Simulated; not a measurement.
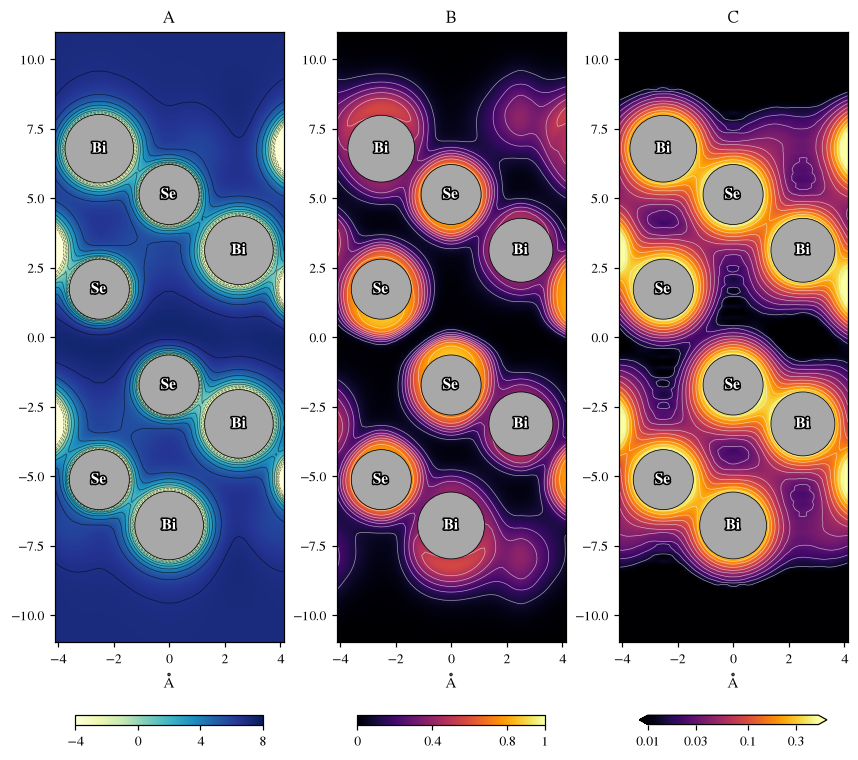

BiSe (slab): 3 fields on the (110) plane of the calculation cell, a cut from vacuum to vacuum, with unlabelled colour scales. Grey discs cover the atomic cores.

Method: DFT PBE, scalar-relativistic, plane waves, PAW.

Which field does each panel show? The fields are: electron localisation function, electrostatic potential energy of an electron and valence pseudo-density.

Answer. Panel A: electrostatic potential energy of an electron (low next to the atoms, rising into the space between them). Panel B: electron localisation function. Panel C: valence pseudo-density. From the grid: Bi–Se (2.87 Å): the density is about 0.32 e/Å³ at the midpoint; the ELF is about 0.45 at the midpoint and 0.35 at its lowest between the atoms. Bi–Se (3.00 Å): the density is about 0.25 e/Å³ at the midpoint; the ELF is about 0.40 at the midpoint.

The PBE single point behind this (8 atoms in its input) needed 85 s of wall time on one thread of Intel Xeon at 2.5 GHz (Skylake/Cascade Lake), with a peak memory of 0.77 GiB. The host was shared, so the time is rough. The program was a development build.
